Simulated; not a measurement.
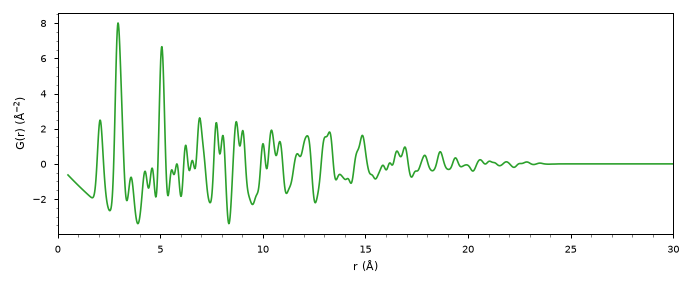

Computed X-ray G(r), with each pair weighted by the product of the atomic numbers (X-ray weights at Q = 0) and a uniform peak width σ = 0.12 Å, for spherical particles of MgMoN2 with the bulk structure: the bulk G(r) is multiplied by the envelope of a sphere of diameter D, 1 − 3r/2D + r³/2D³, with no surface relaxation. The number density is 0.103 atoms per Å³. Structure used: the input geometry of an electronic-structure calculation (not necessarily at equilibrium).

### How large are the particles?

About 25 Å (2.5 nm): the signal vanishes at r = D, fading from view somewhat earlier.

### Roughly how many atoms does one particle hold?

About 850 (number density 0.103 Å⁻³ times πD³/6).

The calculation behind this (8 atoms in its input) took 6.5 s (wall time) on 2 threads (processor not recorded). The program was a development build.
